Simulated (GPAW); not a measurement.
# Ti3GeC2 (P6_3/mmc) in GPAW: band structure with LDA

Aim: the band structure of Ti3GeC2 with LDA.

Everything below comes from runs of GPAW 26.7.0. Logs are shortened: lines on timing, memory, paths and dates and some standing lists are left out, and cuts for length are marked. The log counts tension as positive stress, the text compression.

## Step 1: The crystal as given

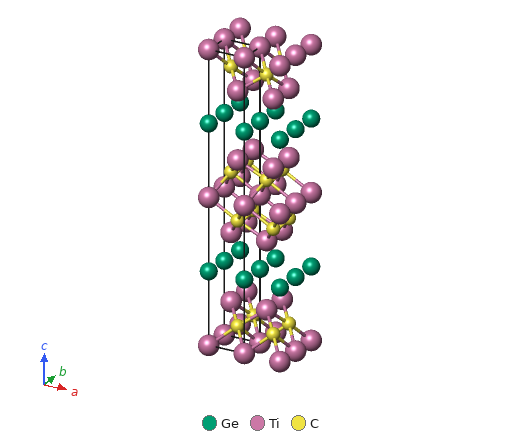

The structure, seen slightly off an axis (germanium teal, titanium pink, carbon yellow).

The cell is a database's computed one.

## Step 2: Band structure, LDA

run.py reads:

```python
from ase import Atoms
from ase.dft.bandgap import bandgap
from ase.io import write
from ase.units import GPa
from gpaw import GPAW, PW

atoms = Atoms(['Ge', 'Ge', 'Ti', 'Ti', 'Ti', 'Ti', 'Ti', 'Ti', 'C', 'C', 'C', 'C'],
              cell=[[3.0923223034, 0.0, 0.0],
                    [-1.5461611517, 2.6780296715, 0.0],
                    [0.0, 0.0, 17.81360626]],
              scaled_positions=[[0.0, 0.0, 0.25],
                                [0.0, 0.0, 0.75],
                                [0.0, 0.0, 0.5],
                                [0.0, 0.0, 0.0],
                                [0.6666666667, 0.3333333333, 0.63299544],
                                [0.3333333333, 0.6666666667, 0.36700456],
                                [0.3333333333, 0.6666666667, 0.13299544],
                                [0.6666666667, 0.3333333333, 0.86700456],
                                [0.6666666667, 0.3333333333, 0.072022],
                                [0.3333333333, 0.6666666667, 0.927978],
                                [0.3333333333, 0.6666666667, 0.572022],
                                [0.6666666667, 0.3333333333, 0.427978]],
              pbc=True)

calc = GPAW(mode=PW(800),
            xc='LDA',
            kpts={'size': (7, 7, 1), 'gamma': True},
            occupations={'name': 'fermi-dirac', 'width': 0.05},
            nbands=85,
            convergence={'density': 1e-05, 'energy': 1e-05},
            maxiter=150,
            txt='gpaw.txt')
atoms.calc = calc
energy = atoms.get_potential_energy()
forces = atoms.get_forces()
stress = atoms.get_stress()
calc.write('gs.gpw')
write('result.traj', atoms)
print(f'Energy: {energy:.6f} eV')
print('Forces (eV/A):')
print(forces.round(4))
print('Stress (GPa):', (stress / GPa).round(3))
print('Fermi level:', round(calc.get_fermi_level(), 4), 'eV')
print(f'Gap: {bandgap(calc)[0]:.4f} eV, direct: {bandgap(calc, direct=True)[0]:.4f} eV')

path = atoms.cell.bandpath('GMKGALHA,LM,KH', npoints=60, eps=1e-4)
bs_calc = calc.fixed_density(kpts=path, symmetry='off', nbands=120,
                             convergence={'bands': 'CBM+6.0', 'eigenstates': 1e-6}, txt='bands.txt')
bs = bs_calc.band_structure()
bs.write('bs.json')
print(f'Gap on the path: {bandgap(bs_calc)[0]:.4f} eV')
```

Potentials or basis: the program's PAW data sets (release 1.2.1) made for this functional, pw.

Run with:

```sh
> OMP_NUM_THREADS=1 python run.py
```

gpaw.txt:

```text
__  _  _
 | _ |_)|_||  |
 |__||  | ||/\| - 26.7.0

Input parameters:
  mode=PW(ecut=800.0),
  convergence={'density': 1e-05, 'energy': 1e-05},
  kpts=MonkhorstPack(size=(7, 7, 1), gamma=True),
  maxiter=150,
  nbands=85,
  occupations=Occupations(name='fermi-dirac', width=0.05),
  xc=XC(name='LDA')

Diagonalizing LCAO Hamiltonian
Converting LCAO to pw mode

         C

            Ti

       Ge

            Ti
         C

       Ti
            C
         Ti

       Ge
         Ti

            C

       Ti

Atoms  # Å, Bohr magnetons
|    | symbol |         x |        y |         z |    initial magnetic moments |
|----|--------|-----------|----------|-----------|-----------------------------|
|  0 |     Ge |  0.000000 | 0.000000 |  4.453402 | ( 0.0000,  0.0000,  0.0000) |
|  1 |     Ge |  0.000000 | 0.000000 | 13.360205 | ( 0.0000,  0.0000,  0.0000) |
|  2 |     Ti |  0.000000 | 0.000000 |  8.906803 | ( 0.0000,  0.0000,  0.0000) |
|  3 |     Ti |  0.000000 | 0.000000 |  0.000000 | ( 0.0000,  0.0000,  0.0000) |
|  4 |     Ti |  1.546161 | 0.892677 | 11.275932 | ( 0.0000,  0.0000,  0.0000) |
|  5 |     Ti | -0.000000 | 1.785353 |  6.537675 | ( 0.0000,  0.0000,  0.0000) |
|  6 |     Ti | -0.000000 | 1.785353 |  2.369128 | ( 0.0000,  0.0000,  0.0000) |
|  7 |     Ti |  1.546161 | 0.892677 | 15.444478 | ( 0.0000,  0.0000,  0.0000) |
|  8 |      C |  1.546161 | 0.892677 |  1.282972 | ( 0.0000,  0.0000,  0.0000) |
|  9 |      C | -0.000000 | 1.785353 | 16.530635 | ( 0.0000,  0.0000,  0.0000) |
| 10 |      C | -0.000000 | 1.785353 | 10.189775 | ( 0.0000,  0.0000,  0.0000) |
| 11 |      C |  1.546161 | 0.892677 |  7.623832 | ( 0.0000,  0.0000,  0.0000) |

Unit cell  # Å
| periodic |         x |        y |         z |   lengths |     angles |
|----------|-----------|----------|-----------|-----------|------------|
|      yes |  3.092322 | 0.000000 |  0.000000 |  3.092322 |  90.000000 |
|      yes | -1.546161 | 2.678030 |  0.000000 |  3.092322 |  90.000000 |
|      yes |  0.000000 | 0.000000 | 17.813606 | 17.813606 | 120.000000 |

Number of symmetries: 12
Symmetry operations  # r_c * U_cc + t_c -> r_c
|    | kind |            matrix            |
|----|------|------------------------------|
|  0 |  σ   |  1, 1, 0,  0,-1, 0,  0, 0, 1 |
|  1 |  S6  |  1, 1, 0, -1, 0, 0,  0, 0,-1 |
|  2 |  E   |  1, 0, 0,  0, 1, 0,  0, 0, 1 |
|  3 |  C2  |  1, 0, 0, -1,-1, 0,  0, 0,-1 |
|  4 |  C2  |  0, 1, 0,  1, 0, 0,  0, 0,-1 |
|  5 |  C3  |  0, 1, 0, -1,-1, 0,  0, 0, 1 |
|  6 |  S6  |  0,-1, 0,  1, 1, 0,  0, 0,-1 |
|  7 |  σ   |  0,-1, 0, -1, 0, 0,  0, 0, 1 |
|  8 |  σ   | -1, 0, 0,  1, 1, 0,  0, 0, 1 |
|  9 |  i   | -1, 0, 0,  0,-1, 0,  0, 0,-1 |
| 10 |  C3  | -1,-1, 0,  1, 0, 0,  0, 0, 1 |
| 11 |  C2  | -1,-1, 0,  0, 1, 0,  0, 0,-1 |

BZ-sampling:
  Number of BZ points: 49
  Number of IBZ points: 8

  Monkhorst-Pack size: [7, 7, 1]
  Monkhorst-Pack shift: [0, 0, 0]

K-points  # in reciprocal-cell coordinates
|   |                                coordinates |     weight |
|---|--------------------------------------------|------------|
| 0 | (  0.00000000,   0.00000000,   0.00000000) | 0.02040816 |
| 1 | (  0.14285714,   0.00000000,   0.00000000) | 0.12244898 |
| 2 | (  0.28571429,  -0.14285714,   0.00000000) | 0.12244898 |
| 3 | (  0.28571429,   0.00000000,   0.00000000) | 0.12244898 |
| 4 | (  0.42857143,  -0.14285714,   0.00000000) | 0.24489796 |
| 5 | (  0.42857143,   0.00000000,   0.00000000) | 0.12244898 |
| 6 | (  0.42857143,   0.28571429,   0.00000000) | 0.12244898 |
| 7 | (  0.42857143,   0.42857143,   0.00000000) | 0.12244898 |

Plane wave coefficients: 7623
Cutoff: 800.0 eV

Spin-components: 1 (collinear spins)
Bands:           85
Projectors:      66
Spin-degeneracy: 2
Datatype:        complex128

Parallelization:
  kpt:    1
  domain: 1
  band:   1

Density:
  Valence electrons: 96.0
  Components: 1
  Grid points: [ 21  21 120]
  Charge: 0.0  # |e|

Potential:
  Grid points: [ 21  21 120]

species:
  Ge:
    name:    Germanium
    Z:       32.0
    valence: 4
    core:    28
    charge:  0.0  # [|e|]
    compensation charges:
      type: gauss
      rc: 0.32  # [Å]
      lmax: 2
    cutoffs:
      filter: 1.77  # [Å]
      core: 3.42  # [Å]
    projectors
    | kind |    occ | energy [eV] | rcut [Å] |
    |------|--------|-------------|----------|
    |   4s |  2.000 |     -11.940 |    1.005 |
    |   4p |  2.000 |      -4.047 |    1.005 |
    |    s |        |      15.272 |    1.005 |
    |    p |        |      23.164 |    1.005 |
    |    d |        |       0.000 |    1.005 |

    Using partial waves for Ge as LCAO basis

  Ti:
    name:    Titanium
    Z:       22.0
    valence: 12
    core:    10
    charge:  0.0  # [|e|]
    compensation charges:
      type: gauss
      rc: 0.38  # [Å]
      lmax: 2
    cutoffs:
      filter: 2.23  # [Å]
      core: 1.02  # [Å]
    projectors
    | kind |    occ | energy [eV] | rcut [Å] |
    |------|--------|-------------|----------|
    |   3s |  2.000 |     -62.257 |    1.270 |
    |   4s |  2.000 |      -4.593 |    1.270 |
    |   3p |  6.000 |     -38.791 |    1.058 |
    |   4p |  0.000 |      -1.536 |    1.058 |
    |   3d |  2.000 |      -4.463 |    1.058 |
    |    d |        |      22.748 |    1.058 |

    Using partial waves for Ti as LCAO basis

  C:
    name:    Carbon
    Z:       6.0
    valence: 4
    core:    2
    charge:  0.0  # [|e|]
    compensation charges:
      type: gauss
      rc: 0.20  # [Å]
      lmax: 2
    cutoffs:
      filter: 1.14  # [Å]
      core: 1.14  # [Å]
    projectors
    | kind |    occ | energy [eV] | rcut [Å] |
    |------|--------|-------------|----------|
    |   2s |  2.000 |     -13.639 |    0.635 |
    |   2p |  2.000 |      -5.414 |    0.635 |
    |    s |        |      13.573 |    0.635 |
    |    p |        |      21.797 |    0.635 |
    |    d |        |       0.000 |    0.635 |

    Using partial waves for C as LCAO basis

Reference energy: -257154.539936  # eV

eigensolver:
  PPCG
  Converge bands: occupied
  niter=2

density mixing:
  MSR1-Mixer
  Pratt-step length: 0.05
  Maximum mixing coefficient: 0.75
  Old densities: 10
  SVD Regularization: 0.005
  Good broyden scale: 1.0
  Trust region scale: 1.0
  Backstep threshold: 4.0
  History deletion threshold: 6.0
  Fourier metric: weight=20.0, sigma=0.015

occupation numbers:
  Fermi-Dirac:
    width: 0.0500  # eV

poisson solver:
  ecut: 6400.0  # eV

xc functional:
  name: None

convergence criteria:
- Maximum integral of absolute [dens]ity change: 1e-05 electrons / valence electron
- Maximum [total energy] change in last 3 cyles: 1e-05 eV / valence electron
- Maximum integral of absolute [eigenst]ate change: 4e-08 eV^2 / valence electron
maximum number of iterations: 150

SCF iterations
|iter     | |      energy | eigst |  dens |
|---------|-|-------------|-------|-------|
|iter:   1| | -119.377991 | +0.31 |       |
|iter:   2| | -114.347931 | -1.21 | -0.90 |
|iter:   3| | -109.528609 | -0.40 | -0.98 |
|iter:   4| | -107.330047 | -1.39 | -1.21 |
|iter:   5| | -107.095687 | -2.46 | -1.56 |
|iter:   6| | -107.129086 | -2.56 | -1.77 |
|iter:   7| | -107.119522 | -2.94 | -2.10 |
|iter:   8| | -107.114901 | -3.59 | -2.59 |
|iter:   9| | -107.114845 | -4.52 | -3.16 |
|iter:  10| | -107.115248c| -5.38 | -3.59 |
|iter:  11| | -107.114848c| -6.26 | -3.20 |
|iter:  12| | -107.114856c| -6.82 | -4.07 |
|iter:  13| | -107.114857c| -7.56c| -4.72 |
|iter:  14| | -107.114857c| -8.01c| -5.24c|

Converged in 14 steps
Energy contributions relative to reference atoms: (reference = -257154.539936)

Energy contributions:
  Kinetic:          95.371909
  Coulomb:         -97.753240
  Zero:              0.206401
  External:          0.000000
  Xc:             -104.920465
  Entropy:          -0.038924
  Spinorbit:         0.000000
  ----------------------------
  Free energy:    -107.134319
  Extrapolated:   -107.114857

dipole moment: (-20.067682, -34.758244, -57.123568)  # |e|*Ang

Fermi level: 9.526
Eigenvalues  # (at kpt = [0.000, 0.000, 0.000])
| band index |      eig [eV] | occ [0-2] |
|------------|---------------|-----------|
|          0 |       -46.648 |     2.000 |
|        ... |               |           |
|         36 |         6.675 |     2.000 |
|         37 |         6.851 |     2.000 |
|         38 |         7.133 |     2.000 |
|         39 |         7.824 |     2.000 |
|         40 |         7.824 |     2.000 |
|         41 |         7.870 |     2.000 |
[... 8 lines left out ...]
|         50 |        10.909 |     0.000 |
|         51 |        10.909 |     0.000 |
|        ... |               |           |
|         84 |        21.635 |     0.000 |

No gap
No difference between direct/indirect transitions

Forces  # eV/Ang
|        x |        y |        z |
|----------|----------|----------|
|  0.00000 | -0.00000 | -0.00027 |  # Ge   0
|  0.00000 |  0.00000 |  0.00027 |  # Ge   1
|  0.00000 |  0.00000 |  0.00000 |  # Ti   2
|  0.00000 |  0.00000 |  0.00000 |  # Ti   3
|  0.00000 |  0.00000 | -0.22775 |  # Ti   4
|  0.00000 | -0.00000 |  0.22775 |  # Ti   5
|  0.00000 |  0.00000 | -0.22669 |  # Ti   6
|  0.00000 | -0.00000 |  0.22669 |  # Ti   7
| -0.00000 | -0.00000 | -0.01196 |  # C    8
|  0.00000 |  0.00000 |  0.01196 |  # C    9
|  0.00000 |  0.00000 | -0.01231 |  # C   10
| -0.00000 |  0.00000 |  0.01231 |  # C   11

Stress tensor  # eV/Ang^3
|         x |         y |         z |
|-----------|-----------|-----------|
|  0.055094 | -0.000000 |  0.000000 |
| -0.000000 |  0.055094 | -0.000000 |
|  0.000000 | -0.000000 |  0.060328 |

# Writing to gs.gpw (mode='')
```

Wall time 14 min (1 thread of Arm Neoverse V2, shared host); peak memory 1.6 GiB.

Results:

```yaml
Free_energy: -107.1343 eV
Pressure: -9.1 GPa
Largest_force: 0.228 eV/Å
Band_gap_along_the_path: none (metal or under the smearing width)
```

Forces on the atoms (eV/Å):
```
Ge   0.000  0.000  0.000
Ge   0.000  0.000  0.000
Ti   0.000  0.000  0.000
Ti   0.000  0.000  0.000
Ti   0.000  0.000 -0.228
Ti   0.000  0.000  0.228
Ti   0.000  0.000 -0.227
Ti   0.000  0.000  0.227
C    0.000  0.000 -0.012
C    0.000  0.000  0.012
C    0.000  0.000 -0.012
C    0.000  0.000  0.012
```

Levels at the corners of the path, in eV from the Fermi level:
| point | band 44 | band 45 | band 46 | band 47 | band 48 | band 49 | band 50 | band 51 | band 52 | band 53 |
| --- | --- | --- | --- | --- | --- | --- | --- | --- | --- | --- |
| Γ | -1.32 | 0.42 | 0.46 | 0.46 | 0.49 | 0.49 | 0.59 | 1.38 | 1.38 | 1.45 |
| M | -1.96 | -1.83 | -1.76 | -1.68 | -1.59 | 1.36 | 1.44 | 1.54 | 1.91 | 1.93 |
| K | -2.62 | -2.20 | -2.20 | -2.05 | -2.01 | 0.17 | 0.17 | 1.02 | 1.23 | 1.84 |
| Γ | -1.32 | 0.42 | 0.46 | 0.46 | 0.49 | 0.49 | 0.59 | 1.38 | 1.38 | 1.45 |
| A | -1.68 | 0.48 | 0.48 | 0.48 | 0.48 | 0.51 | 0.51 | 1.44 | 1.44 | 1.44 |
| L | -2.01 | -1.79 | -1.79 | -1.63 | -1.63 | 1.47 | 1.47 | 1.56 | 1.56 | 2.11 |
| H | -2.51 | -2.22 | -2.22 | -2.03 | -2.03 | 0.17 | 0.17 | 1.11 | 1.11 | 1.76 |
| A | -1.68 | 0.48 | 0.48 | 0.48 | 0.48 | 0.51 | 0.51 | 1.44 | 1.44 | 1.44 |
| L | -2.01 | -1.79 | -1.79 | -1.63 | -1.63 | 1.47 | 1.47 | 1.56 | 1.56 | 2.11 |
| M | -1.96 | -1.83 | -1.76 | -1.68 | -1.59 | 1.36 | 1.44 | 1.54 | 1.91 | 1.93 |
| K | -2.62 | -2.20 | -2.20 | -2.05 | -2.01 | 0.17 | 0.17 | 1.02 | 1.23 | 1.84 |
| H | -2.51 | -2.22 | -2.22 | -2.03 | -2.03 | 0.17 | 0.17 | 1.11 | 1.11 | 1.76 |

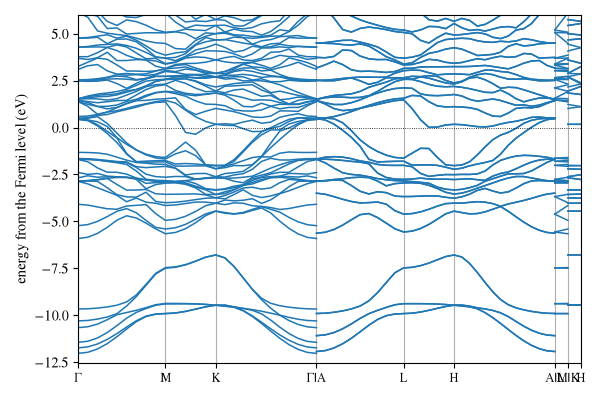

Bands along the path. Deeper bands lie below the picture.
